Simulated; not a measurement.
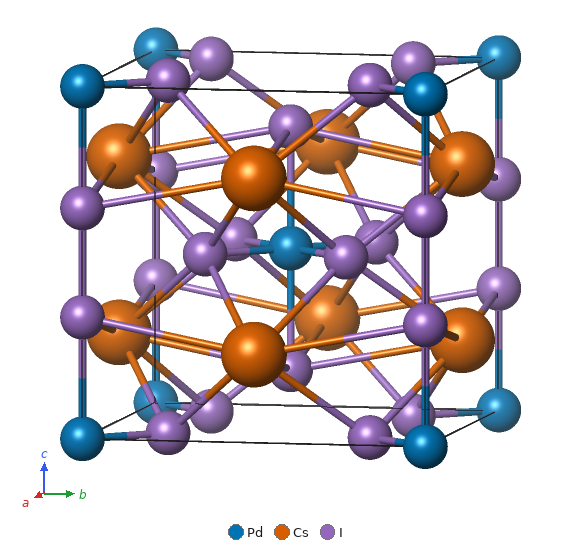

Structure drawing (ball-and-stick), viewed slightly off an axis. Thin lines show the conventional unit cell, with boundary atoms drawn in all their periodic places. Cell: a = 9.13 Å, b = 9.13 Å, c = 9.22 Å, α = 90.00°, β = 90.00°, γ = 90.00°.

Starting structure: a measured structure from the Crystallography Open Database, scaled to 100.3 % of the listed volume. The structure drawn was relaxed with the program, DFT, PAW plane waves, r2SCAN.

**Characterise what is shown.**

The formula is Cs2PdI6. The symmetry is that of I4/mmm (No. 139), on a body-centred tetragonal lattice. Content of the cell: 4 Cs, 2 Pd, 12 I (Z = 2). Around each Pd lie six I in a distorted octahedral arrangement at about 2.7 to 3.2 Å. I takes two kinds of site: 8h with four Cs and one Pd (about 4.0 Å to Cs, 2.7 Å to Pd); 4e with four Cs, one Pd and one I in a distorted octahedral arrangement (about 4.6 Å to Cs, 3.2 Å to Pd, 2.9 Å to I). With all bonds counted the structure is a three-dimensional framework. Leaving out the bonds to Cs, what remains is PdI6 chains along [001].

Computational set-up: DFT, PAW plane waves, r2SCAN, plane-wave cutoff 500 eV, k-points about 0.25 Å⁻¹ apart, Gaussian smearing of 0.065 eV, no spin polarisation.

**What is the band gap, if any?**

A semiconductor at this level, with a gap of 0.72 eV on the k-mesh.

**How charged are the atoms, by the Bader scheme?**

Cs +0.84 e; Pd +0.20 e; I -0.40 to -0.13 e.

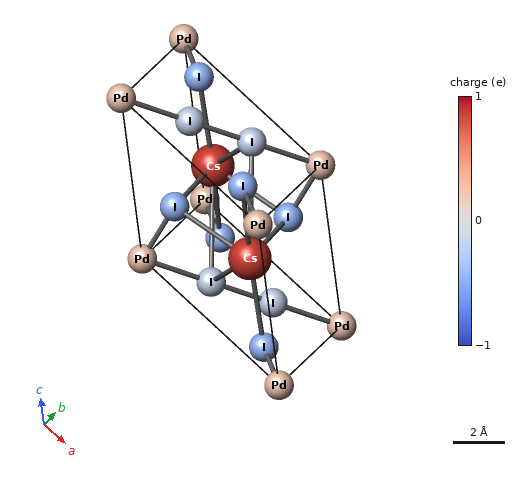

The atoms coloured by those charges. The run's cell of 9 atoms is drawn, so axes and origin can differ from the first picture.

**Is the structure relaxed at this level of theory?**

Yes. The largest force is 0.01 eV/Å. The pressure is 0.0 GPa, close to zero.
